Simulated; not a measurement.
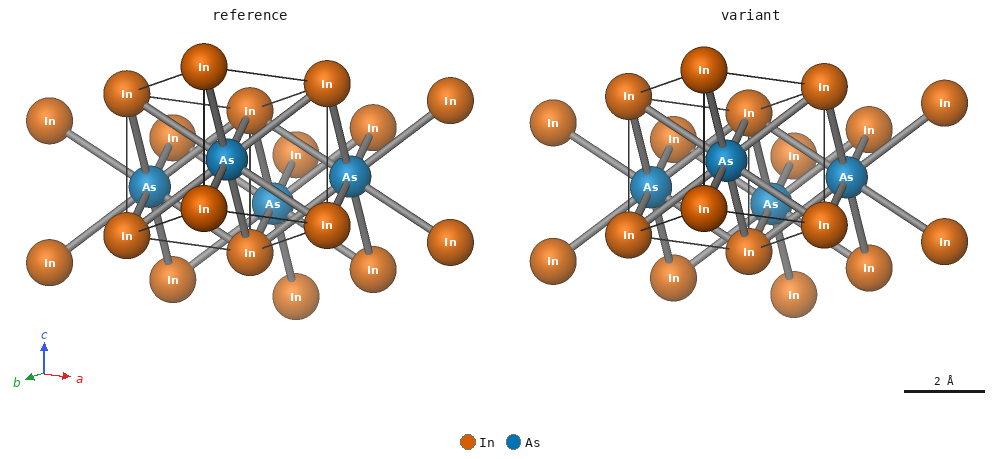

Left: a symmetric starting cell of InAs (made from another compound by putting As in place of Sb). Right: the same structure after one change, at the same scale. Style: ball-and-stick. Shown: the cell of the calculation, repeated 2 × 2 × 1 with one cell outlined, from a free direction.

These are results of DFT PBE, scalar-relativistic, plane waves, PAW, not measurements. Set-up: plane-wave cutoff 420 eV; k-point mesh 12 × 12 × 12; occupations gaussian; smearing width 0.1 eV; no spin polarisation.

### What was changed?

All lengths are scaled by −2.4 % (volume −6.9 %), the atoms keeping their fractional coordinates. No relaxation follows. The starting cell wasn't computed here and needn't be at equilibrium, so pressure and forces aren't due to the change alone.

### How do the computed properties respond?

The pressure is 0.9 GPa (not all of it need come from the change, since the unchanged cell can be under pressure at this level too). All forces vanish by symmetry. Near-neighbour distances before and after: As–In 3.157 → 3.082 Å. The space group stays Pm-3m (No. 221).

Run time: the PBE single point behind this (2 atoms in its input) took 9.2 s of wall time on one thread (processor not recorded). Command: `dft run input.yaml --threads 1 --pin off --max-ram 1331MiB --backend cpu --events-out ev --progress --plain --runs-dir out`. The program was a development build.
